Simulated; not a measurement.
Consider Ba$_{2}$ZnWO$_{6}$.

```cif
data_structure
_symmetry_space_group_name_H-M 'P 1'
_symmetry_Int_Tables_number 1
_cell_length_a 8.1980
_cell_length_b 8.1980
_cell_length_c 8.1980
_cell_angle_alpha 90.000
_cell_angle_beta 90.000
_cell_angle_gamma 90.000
_cell_volume 550.96
loop_
_atom_site_label
_atom_site_type_symbol
_atom_site_fract_x
_atom_site_fract_y
_atom_site_fract_z
_atom_site_occupancy
Ba1 Ba 0.25000 0.25000 0.25000 1
Ba2 Ba 0.75000 0.75000 0.25000 1
Ba3 Ba 0.75000 0.25000 0.75000 1
Ba4 Ba 0.25000 0.75000 0.75000 1
Ba5 Ba 0.75000 0.25000 0.25000 1
Ba6 Ba 0.25000 0.75000 0.25000 1
Ba7 Ba 0.25000 0.25000 0.75000 1
Ba8 Ba 0.75000 0.75000 0.75000 1
Zn1 Zn 0.50000 0.00000 0.00000 1
Zn2 Zn 0.00000 0.50000 0.00000 1
Zn3 Zn 0.00000 0.00000 0.50000 1
Zn4 Zn 0.50000 0.50000 0.50000 1
W1 W 0.00000 0.00000 0.00000 1
W2 W 0.50000 0.50000 0.00000 1
W3 W 0.50000 0.00000 0.50000 1
W4 W 0.00000 0.50000 0.50000 1
O1 O 0.23682 0.00000 0.00000 1
O2 O 0.73682 0.50000 0.00000 1
O3 O 0.73682 0.00000 0.50000 1
O4 O 0.23682 0.50000 0.50000 1
O5 O 0.00000 0.23682 0.00000 1
O6 O 0.50000 0.73682 0.00000 1
O7 O 0.50000 0.23682 0.50000 1
O8 O 0.00000 0.73682 0.50000 1
O9 O 0.76318 0.00000 0.00000 1
O10 O 0.26318 0.50000 0.00000 1
O11 O 0.26318 0.00000 0.50000 1
O12 O 0.76318 0.50000 0.50000 1
O13 O 0.50000 0.26318 0.00000 1
O14 O 0.00000 0.76318 0.00000 1
O15 O 0.00000 0.26318 0.50000 1
O16 O 0.50000 0.76318 0.50000 1
O17 O 0.00000 0.00000 0.23682 1
O18 O 0.50000 0.50000 0.23682 1
O19 O 0.50000 0.00000 0.73682 1
O20 O 0.00000 0.50000 0.73682 1
O21 O 0.50000 0.00000 0.26318 1
O22 O 0.00000 0.50000 0.26318 1
O23 O 0.00000 0.00000 0.76318 1
O24 O 0.50000 0.50000 0.76318 1
```

Space group Fm-3m; started from the database_225 prototype, which need not be the ambient phase.

The calculation used DFT PBE, scalar-relativistic, plane waves, PAW.

Predict the valence pseudo-density and electron localisation function between the atoms.

W–O (1.94 Å): ρ at the midpoint is about 1 e/Å³; the ELF peaks at about 0.80 in the valence shell of O, 0.6 Å from its nucleus, and drops to about 0.25 between the two atoms.
Zn–O (2.16 Å): ρ at the midpoint is about 0.38 e/Å³; the ELF peaks at about 0.85 in the valence shell of O, 0.6 Å from its nucleus, and is about 0.15 at the midpoint: no shared electron pair shows on this line.
Ba–O (2.90 Å): the density is about 0.17 e/Å³ at the midpoint; the ELF is about 0.10 at the midpoint; a closed-shell, largely ionic contact.

Does the calculation give a band gap?

It is gapped, with a Kohn–Sham gap of 3.1 eV on the k-point mesh (the band edges may lie off the mesh, which would make the gap smaller).

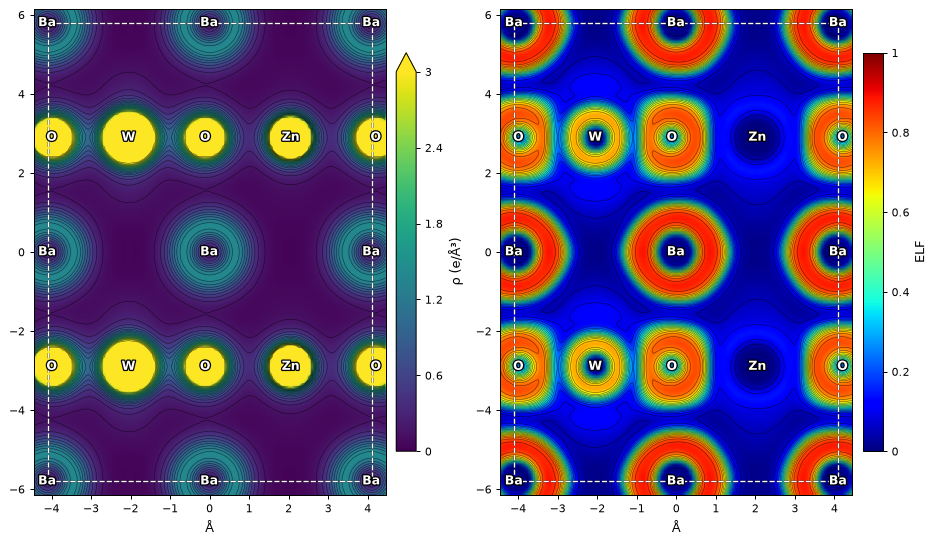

Computed valence pseudo-density and electron localisation function on the (101) plane of the conventional cell, in this order. 

In a PAW calculation such maps are meaningful between the atoms, not at the nuclei.

Time and hardware: the PBE cell relaxation behind this (10 atoms in its input) took 16 s on one thread of Intel Xeon 6975P-C (Granite Rapids), with a peak memory of 0.55 GiB. The command was `dft run input.yaml --threads 1 --pin off --max-ram 2560MiB --backend cpu --events-out ev --progress --plain --runs-dir out`. The host was shared with other jobs. The program was a development build.
